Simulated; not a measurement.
**Geometry relaxation of Y**

Y (1 atom in the cell), computed with DFT PBEsol, scalar-relativistic, plane waves, PAW, no spin polarisation.

The structure was made by swapping elements on the sites of another compound; it need not be a known phase. It belongs to a series of runs on one base structure; here: Al -> Y on all its sites, cell and atoms relaxed. Figures and captions count atoms from 1; the log counts them from 0 in places.

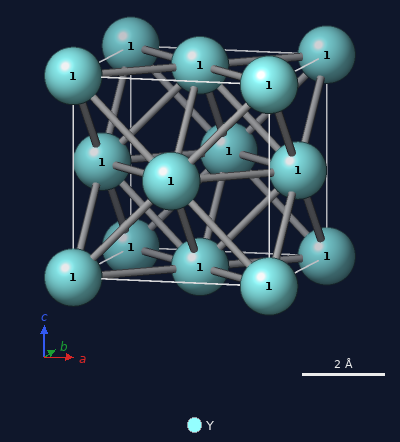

The input geometry (ball-and-stick view of the cell 4 times as large as that of the calculation, set on its symmetry axes, seen slightly off an axis; atoms are numbered from 1 in the order of the input). An atom can appear more than once, as a periodic image.

**Key numbers**

```csv
quantity,value
outcome,converged
space group (tolerance 0.01 Å),Fm-3m (225)
electrons treated,11
free energy,−3795.0571 eV
Fermi energy,10.010 eV
gap on the k-point mesh,none (metallic)
pressure,0.00 GPa
final volume,30.83 Å³
largest force (length of the vector) at the end,under 0.001 eV/Å
final cell,"a = 3.520 Å, b = 3.520 Å, c = 3.520 Å, α = 60.00°, β = 60.00°, γ = 60.00°"
hardware,"1 thread of Intel Xeon (Granite Rapids), 192 GiB of memory available, shared host"
wall time,2.2 s
peak memory,0.35 GiB
```

**Input**
```yaml
crystal:
  lattice:
    - [0.0, 2.4886819648, 2.4886819648]
    - [2.4886819648, 0.0, 2.4886819648]
    - [2.4886819648, 2.4886819648, 0.0]
  atoms:
    - { symbol: "Y", position: [0.0, 0.0, 0.0] }
basis:
  ecutwfc: 420
kpoints:
  mp_grid: { grid: [14, 14, 14] }
hamiltonian:
  xc: pbesol
scf:
  occupations: { method: gaussian, width: 0.1 }
output:
  forces: true
  stress: true
  eigenvalues: true
  write_density: true
  write_potential: true
  elf: true
  volumetric_format: npy
relax:
  adjacent_minimum: "off"
  f_tol: 0.01
  max_steps: 60
  cell: { stress_tol: 0.1 }
```

Launch command:
```bash
dft run input.yaml --threads 1 --pin off --max-ram 2560MiB --backend cpu --events-out ev --progress --plain --runs-dir out
```

**Output**
```
Engine: dft, x86_64-unknown-linux-gnu
Pseudopotentials: kind: paw
Pseudopotential: Y, paw, valence charge 11, recommended cutoff 420 eV (normal), Y.paw
Functional definition: PBEsol
  exchange = pbesol_x
  correlation = pbesol_c
Crystal: 1 atoms, lattice volume = 30.827 Å³
Basis set: ecut = 420 eV, 609 PW (Γ), exchange–correlation on 48×48×48 points (8 copies of the dense FFT grid, shifted against one another)
Bands: 10, of which v1, the nominal top of the filled ones, is band 6 counted from 1 (5 counted from 0)
Symmetry: 48 space group operations
Space group: Fm-3m (ITA 225), of the structure as read, at distance tolerance 3.1e-5 Å
k-points: 104 of 2744
Non-local potential: Y, projectors of the file, l = 0: 3, l = 1: 2, l = 2: 2, l = 3: 1
PAW form: soft (Blöchl's): semilocal exchange-correlation on the pseudo side does not see the compensation charge
PAW frozen core: Y, regenerated for the run's functional, and the local potential with it (the file was generated under x = pbe(κ = 0.804, μ = 0.2195149727645171), c = pbe(β = 0.06672455060314922))
PAW one-centre angular grid: Y, 590 points (default); XC on 64 Gauss nodes
Initial density: superposition of atomic densities (neutral atoms: chi_scale 0, normalization atom), corrected by the library's trained network
Initial wavefunctions: pseudopotential atomic-orbital guess
Functional: x = pbesol(κ = 0.804, μ = 0.12345679012345678), c = pbesol(β = 0.046)
SCF iter   1: F=—  HF=-3795.057239 eV  |F-HF|=—  |Δ(HF+E_count)|=         —  Δρ=2.27e-3  dr2=1.09e-3  ethr=1.77e-3  ⟨swp⟩=5.0  Hψ=5893  notcnv=0
preconditioner: auto → none  [metal: Δε(μ)=0.012 eV  Ē_g=4.604 eV  σ=0.100 eV  W_gap=0.07  n_scr=8 (ndim 8)  ℏωp=11.6 eV  f_vac=0.000  D(μ)=1.64/eV (n_scr^D=14)  sad-step TF]
SCF iter   2: F=—  HF=-3795.057160 eV  |F-HF|=—  |Δ(HF+E_count)|=   7.94e-5  Δρ=1.31e-3  dr2=4.74e-4  ethr=9.90e-6  ⟨swp⟩=2.4  Hψ=2268  notcnv=0
SCF iter   3: F=—  HF=-3795.057103 eV  |F-HF|=—  |Δ(HF+E_count)|=   5.68e-5  Δρ=3.23e-4  dr2=3.12e-5  ethr=4.31e-6  ⟨swp⟩=1.7  Hψ=1098  notcnv=0
SCF iter   4: F=—  HF=-3795.057089 eV  |F-HF|=—  |Δ(HF+E_count)|=   1.37e-5  Δρ=8.45e-5  dr2=1.21e-6  ethr=2.83e-7  ⟨swp⟩=2.2  Hψ=1577  notcnv=0
iter 5 did not close the SCF: its close was put off for the readings that it lacked (scf_convergence_deferred on its scf_iter line)
SCF iter   5: F=-3795.057089 eV  HF=-3795.057089 eV  |F-HF|=3.71e-8  |Δ(HF+E_count)|=   2.61e-7  Δρ=1.78e-5  dr2=6.46e-8  ethr=1.10e-8  ⟨swp⟩=2.0  Hψ=1581  notcnv=0
SCF iter   6: F=-3795.057089 eV  HF=-3795.057089 eV  |F-HF|=2.00e-9  |Δ(HF+E_count)|=   1.79e-8  Δρ=4.08e-6  dr2=3.41e-9  ethr=5.87e-10  ⟨swp⟩=5.3  Hψ=5172  notcnv=0
SCF 1 converged in 6 iterations: F = -3795.057089 eV  dr2 = 3.41e-9
  greatest PAW one-centre occupation: 0.993 electrons in one spin orbital (limit 2), on the Y atom at site 0 (counted from 0), in its partial waves of l = 0
relax step   1: F+E_penalty+E_count = -3795.05708882 eV  Δ(F+E_penalty+E_count) = +0.000e0 eV  max|allowed force component| = 0.000e0 eV/Å  Δτ_max = 0.0000 Å  P = -0.003 GPa  Ω = 30.827 Å³  (6 SCF iters, dr2 threshold 1.00e-7 eV, accepted)
Initial density: handed on by an earlier stage of this run
Initial wavefunctions: pseudopotential atomic-orbital guess (no wavefunctions were taken with the density)
iter 1 solved again at ethr=4.12e-8 eV; its pass at ethr=3.10e-3 eV (dr2=4.54e-6 eV) is discarded
SCF iter   1: F=—  HF=-3795.057088 eV  |F-HF|=—  |Δ(HF+E_count)|=         —  Δρ=4.01e-6  dr2=3.35e-9  ethr=4.12e-8  ⟨swp⟩=3.0  Hψ=9123  notcnv=0
preconditioner: auto → none  [metal: Δε(μ)=0.008 eV  Ē_g=4.604 eV  σ=0.100 eV  W_gap=0.04  n_scr=8 (ndim 8)  ℏωp=11.6 eV  f_vac=0.000  D(μ)=1.65/eV (n_scr^D=14)]
SCF iter   2: F=—  HF=-3795.057089 eV  |F-HF|=—  |Δ(HF+E_count)|=   6.47e-7  Δρ=1.38e-6  dr2=1.98e-10  ethr=3.05e-11  ⟨swp⟩=2.0  Hψ=1619  notcnv=0
SCF iter   3: F=-3795.057089 eV  HF=-3795.057089 eV  |F-HF|=1.27e-11  |Δ(HF+E_count)|=  5.18e-11  Δρ=3.96e-7  dr2=1.28e-11  ethr=1.00e-12  ⟨swp⟩=6.3  Hψ=4865  notcnv=0
SCF 2 converged in 3 iterations: F = -3795.057089 eV  dr2 = 1.28e-11
relax step   2: F+E_penalty+E_count = -3795.05708882 eV  Δ(F+E_penalty+E_count) = -9.868e-10 eV  max|allowed force component| = 0.000e0 eV/Å  Δτ_max = 0.0000 Å  P = -0.003 GPa  Ω = 30.827 Å³  stress off target by 3.18e-3 GPa  SCF on the basis re-selected at this cell (its energy is not comparable with the rows above)  (3 SCF iters)
basis re-selected at this cell: Δ(F+E_penalty+E_count) = -9.868e-10 eV, ΔP = +0.000 GPa vs the last step (what re-selecting the basis moved, of the pressure what is left beyond the Pulay correction that the steps carried, after the strain that the cell walked since its last selection, with what the two solves' SCF thresholds leave and, on support functions, any second-order correction that the steps lacked; it is no measure of the basis error at this ecutwfc). This SCF's stress stands 3.18e-3 GPa from its target on what of the cell is left free (relax.cell.stress_tol is 1.00e-1 GPa) and its largest allowed force component is 0.00e0 eV/Å (relax.f_tol is 1.00e-2 eV/Å): within both
SCF converged after 3 iterations
Free energy (F): -3795.057089 eV
Harris-Foulkes:  -3795.057089 eV  (|F-HF|=1.27e-11)
Internal energy: -3795.048849 eV  (E = F + TS)
E sigma→0 (E₀):  -3795.052969 eV
Entropy (-TS):   -0.008240 eV (-8.240 meV/atom)
Fermi energy:    10.009671 eV
--- Per-component energies (eV) ---
  E_band       = -113.050394
  E_kinetic    = 305.463246
  E_local      = -592.373028  (includes V_loc(G=0)·N_el)
  E_nonlocal   = 52.001361
  E_hartree    = 187.350632
  E_xc         = -171.642847
  E_vxc        = -198.086911  (∫ρ·V_xc dr)
  E_paw        = -2773.517291  (= ΣΔE_a)
  E_vpaw       = -54.756340  (= ΣTr[D̂ρ^β])
  E_aug_tail   = 0.000002  (compensation charges beyond the density's cutoff)
  E_ewald      = -802.479697
  E_core_change = 0.148773  (= ΣΔE_core)
  E_smearing   = -0.008240  (= −TS)
  E_closure    = -0.000000  (closes the sum)
  Σ components = -3795.057089   (vs F -3795.057089, Δ=0.00e0)
--- Forces (eV/Å), atoms counted from 1 ---
  atom   1  Y     -0.00000000     0.00000000     0.00000000
  max |Σ_I F_I| component: 1.41e-30 eV/Å
--- Stress (GPa, compression-positive) ---
       -0.003177      -0.000000      -0.000000
       -0.000000      -0.003177       0.000000
        0.000000       0.000000      -0.003177
  P = ⅓ Tr σ = -0.0032 GPa (-0.032 kbar)
--- Band table (eV; the first three rows and the last of 104) ---
  k-point 0: bands = ["-32.4218", "-12.1077", "-12.1077", "-12.1077", "5.1948", "11.8347", "11.8347", "11.8347", "13.9860", "13.9860"]
  k-point 1: bands = ["-32.4177", "-12.1439", "-12.1122", "-12.1122", "5.3295", "11.6811", "11.8989", "11.8989", "13.9114", "13.9114"]
  k-point 2: bands = ["-32.4061", "-12.2440", "-12.1247", "-12.1247", "5.7149", "11.3118", "12.0466", "12.0466", "13.7753", "13.7753"]
  k-point 103: bands = ["-32.3100", "-12.5991", "-12.5104", "-12.3617", "9.1043", "9.9660", "10.6249", "12.8838", "16.0222", "17.6162"]
--- Relaxed structure (1 steps of the walk, 1 accepted, 1 SCFs on fresh bases) ---
  F+E_penalty+E_count = -3795.05708882 eV   max|allowed force component| = 0.000e0 eV/Å   (the final SCF, on the basis selected at the relaxed cell)
  cell:  # Å, volume = 30.8275 Å³
    - [0.0, 2.4886819648, 2.4886819648]
    - [2.4886819648, 0.0, 2.4886819648]
    - [2.4886819648, 2.4886819648, 0.0]
  atoms:
    - { symbol: Y, position: [0.0, 0.0, 0.0] }
```

**Trajectory as extended XYZ (Å, eV, eV/Å), 2 frames, from step=1 to step=2**
```
1
Lattice="0.0000 2.4887 2.4887 2.4887 0.0000 2.4887 2.4887 2.4887 0.0000" Properties=species:S:1:pos:R:3:forces:R:3 step=1 energy=-3795.05709 pressure_GPa=-0.00
Y     0.0000    0.0000    0.0000    0.0000   0.0000   0.0000
1
Lattice="0.0000 2.4887 2.4887 2.4887 0.0000 2.4887 2.4887 2.4887 0.0000" Properties=species:S:1:pos:R:3:forces:R:3 step=2 energy=-3795.05709 pressure_GPa=-0.00
Y     0.0000    0.0000    0.0000    0.0000   0.0000   0.0000
```

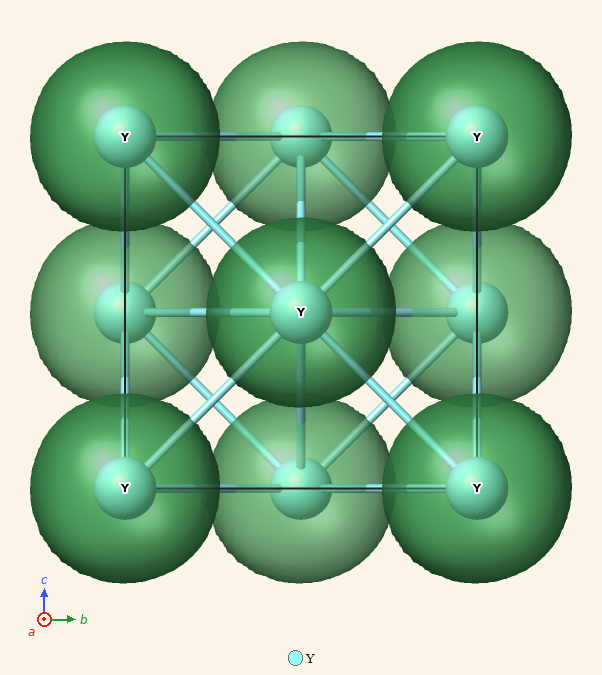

Isosurface of the valence pseudo-density at 0.15 e/Å³ (green), seen along the a axis. Sticks mark near contacts. The outline is the cell set on symmetry axes. At this value the density breaks into separate islands; it holds about 80 % of the electrons treated as valence (semicore included). It is pinched off along the Y–Y (3.52 Å) contacts. On the grid the lowest density along these lines, outside the cores, is 0.11 e/Å³ (Y–Y, 3.52 Å). The plotted fields are those of the smooth pseudo-waves, so they aren't physical inside the PAW spheres.

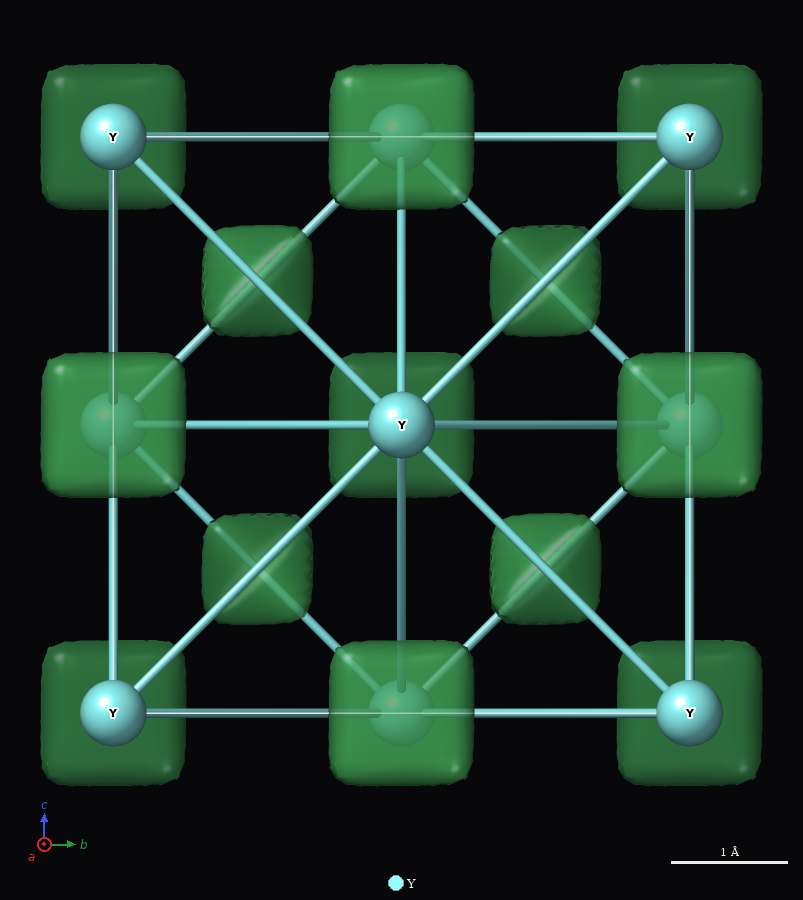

Isosurface of the ELF at 0.5 (green), seen along the a axis. Core shells and regions of very low density are left out. Sticks mark near contacts. The outline is the cell set on symmetry axes. Along the contacts the grid gives the following. Y–Y (3.52 Å): the ELF is about 0.20 at the midpoint (no shared electron pair).

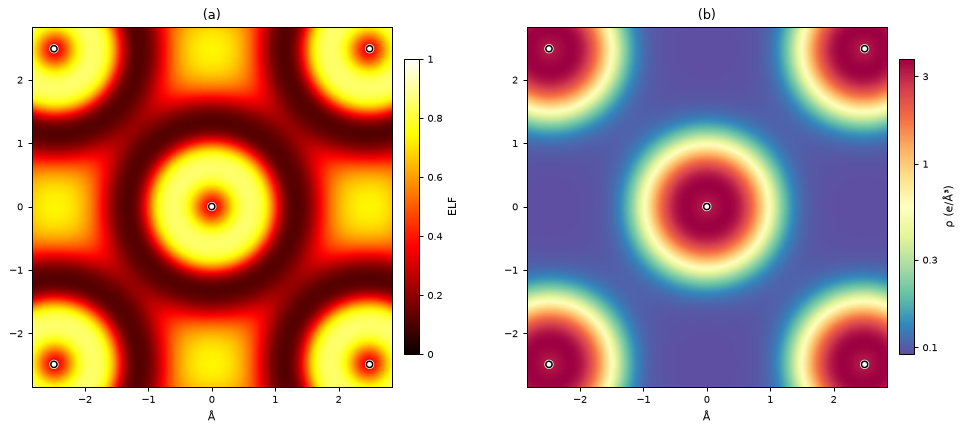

(a) ELF; (b) valence charge density (pseudo) on the (100) plane of the conventional cell. Circles mark the nuclei in the plane (Y). Atoms in the plane: Y. Y–Y (3.52 Å): ρ is about 0.11 e/Å³ halfway; the ELF is about 0.20 at the midpoint (no shared electron pair). Away from the nuclei the density in this plane falls to 0.09 e/Å³ at its lowest.  The strong features right at Y lie inside the PAW spheres (semicore, d or f shells) and say nothing about bonding.
